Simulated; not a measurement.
## Mending a single-point calculation on HfO₂

System: HfO₂ (R-3m, 3 atoms in the cell).
Method of run A: DFT, PBE, plane waves, PAW.

The structure derives from an entry of the Crystallography Open Database. Text and figures count atoms from 1; the logs count them from 0 in places.

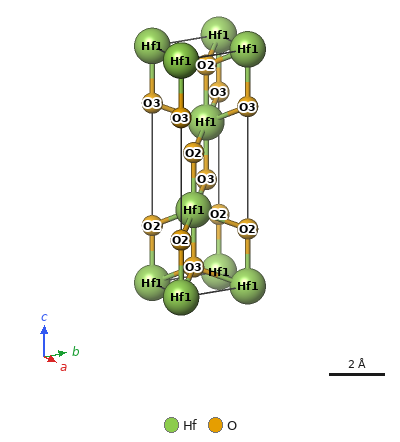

**Figure 1.** The structure (ball-and-stick view of the cell 3 times as large as that of the calculation, set on its symmetry axes, seen slightly off an axis; atoms are numbered from 1 in the order of the input). An atom can appear more than once, as a periodic image.

Input, run A:
```yaml
crystal:
  lattice:
    - [0.0, 2.5575, 2.5575]
    - [2.5575, 0.0, 2.5575]
    - [2.5575, 2.5575, 0.0]
  atoms:
    - { symbol: Xx, position: [0.0, 0.0, 0.0] }
    - { symbol: O, position: [0.2415344535, 0.2415344535, 0.2415344535] }
    - { symbol: O, position: [0.7584655465, 0.7584655465, 0.7584655465] }
basis:
  ecutwfc: 420
kpoints:
  mp_grid: { grid: [8, 8, 8] }
hamiltonian:
  xc: pbe
scf:
  occupations: { method: gaussian, width: 0.05 }
  max_iter: 75
output:
  forces: true
  eigenvalues: true
  stress: true
```

Launched with:
```bash
dft run input.yaml --threads 2 --pin off --max-ram 5120MiB --backend cpu --events-out ev --progress --plain --runs-dir out
```

Hardware: 2 threads of Intel Xeon (Granite Rapids), 32 GiB of memory available, shared host.

Output (run A):
```
Error: YAML parse error: error: line 7 column 17: `Xx` is not an element symbol (H … Og, case-exact)
 --> <input>:7:17
  |
5 |     - [2.5575, 2.5575, 0.0]
6 |   atoms:
7 |     - { symbol: Xx, position: [0.0, 0.0, 0.0] }
  |                 ^ `Xx` is not an element symbol (H … Og, case-exact)
8 |     - { symbol: O, position: [0.2415344535, 0.2415344535, 0.2415344535] }
9 |     - { symbol: O, position: [0.7584655465, 0.7584655465, 0.7584655465] }
  |
```

**Diagnose this run and give a change of the input that cures it.**

The input was spoiled on purpose: an unknown element (`crystal.atoms[0].symbol`). The program refused the input: “YAML parse error: error: line 7 column 17: `Xx` is not an element symbol (H … Og, case-exact) --> <input>:7:17 | 5 | - [2.5575, 2.5575, 0.0] 6 | atoms: 7 | - { symbol: Xx, position: [0.0, 0.0, 0.0] } | ^ `Xx` is not an element symbol (H … Og, case-exact) 8 | - { symbol: O, position: [0.2415344535, 0.2415344535, …”

A run of the same system that converges differs from this input as follows (lines with − go, lines with + come):
```diff
-    - { symbol: Xx, position: [0.0, 0.0, 0.0] }
+    - { symbol: Hf, position: [0.0, 0.0, 0.0] }
-  max_iter: 75
```

Output, shortened to warnings, some set-up lines, iterations and results (run B):
```
Basis set: ecut = 420 eV, 645 PW (Γ), exchange–correlation on 50×50×50 points (8 copies of the dense FFT grid, shifted against one another)
Symmetry: 12 space group operations
k-points: 65 of 512
Initial density: superposition of atomic densities (neutral atoms: chi_scale 0, normalization atom), corrected by the library's trained network
[...]
SCF iter   1: F=—  HF=-16861.297836 eV  |F-HF|=—  |Δ(HF+E_count)|=         —  Δρ=2.46e-3  dr2=1.47e-3  ethr=1.77e-3  ⟨swp⟩=4.5  Hψ=5504  notcnv=0
SCF iter   2: F=—  HF=-16861.298747 eV  |F-HF|=—  |Δ(HF+E_count)|=   9.12e-4  Δρ=1.88e-3  dr2=8.59e-4  ethr=3.88e-6  ⟨swp⟩=2.0  Hψ=3120  notcnv=0
SCF iter   3: F=—  HF=-16861.298624 eV  |F-HF|=—  |Δ(HF+E_count)|=   1.24e-4  Δρ=6.83e-4  dr2=5.46e-5  ethr=2.26e-6  ⟨swp⟩=2.0  Hψ=2207  notcnv=0
SCF iter   4: F=—  HF=-16861.298864 eV  |F-HF|=—  |Δ(HF+E_count)|=   2.40e-4  Δρ=1.11e-4  dr2=3.40e-6  ethr=1.44e-7  ⟨swp⟩=2.0  Hψ=2666  notcnv=0
SCF iter   5: F=—  HF=-16861.298864 eV  |F-HF|=—  |Δ(HF+E_count)|=   1.77e-7  Δρ=4.89e-5  dr2=4.94e-7  ethr=8.95e-9  ⟨swp⟩=2.2  Hψ=2017  notcnv=0
SCF iter   6: F=-16861.298864 eV  HF=-16861.298864 eV  |F-HF|=7.15e-8  |Δ(HF+E_count)|=   3.87e-8  Δρ=9.79e-6  dr2=2.08e-8  ethr=2.63e-10  ⟨swp⟩=5.7  Hψ=6958  notcnv=0
SCF 1 converged in 6 iterations: F = -16861.298864 eV  dr2 = 2.08e-8
SCF converged after 6 iterations
Free energy (F): -16861.298864 eV
Harris-Foulkes:  -16861.298864 eV  (|F-HF|=7.15e-8)
Internal energy: -16861.298864 eV  (E = F + TS)
E sigma→0 (E₀):  -16861.298864 eV
Fermi energy:    17.409996 eV
--- Per-component energies (eV) ---
  E_band       = 32.103986
  E_kinetic    = 770.150414
  E_local      = -5817.100161  (includes V_loc(G=0)·N_el)
  E_nonlocal   = -1147.527301
  E_hartree    = 2662.444803
  E_xc         = -447.388322
  E_vxc        = -454.335284  (∫ρ·V_xc dr)
  E_paw        = -7242.249334  (= ΣΔE_a)
  E_vpaw       = 1356.035458  (= ΣTr[D̂ρ^β])
  E_aug_tail   = 0.004935  (compensation charges beyond the density's cutoff)
  E_ewald      = -5639.633897
  E_smearing   = -0.000000  (= −TS)
  E_closure    = -0.000000  (closes the sum)
  Σ components = -16861.298864   (vs F -16861.298864, Δ=0.00e0)
--- Forces (eV/Å), atoms counted from 1 ---
  atom   1  Hf    -0.00000000     0.00000000    -0.00000000
  atom   2  O      0.86287378     0.86287378     0.86287378
  atom   3  O     -0.86287378    -0.86287378    -0.86287378
  max |Σ_I F_I| component: 3.33e-16 eV/Å
--- Stress (GPa, compression-positive) ---
       -1.249457       2.670668       2.670668
        2.670668      -1.249457       2.670668
        2.670668       2.670668      -1.249457
  P = ⅓ Tr σ = -1.2495 GPa (-12.495 kbar)
```

The two runs side by side:

```csv
quantity,run A,run B
outcome,refused,converged
free energy per atom (eV),–,−5620.4330
gap on the mesh (eV),–,3.74
pressure (GPa),–,−1.25
volume per atom (Å³),–,11.15
largest force (eV/Å),–,1.495
SCF iterations,–,6
irreducible k-points,–,65
plane waves at Γ,–,645
```

Notes on run B: Spin–orbit coupling is left out, which matters for Hf.
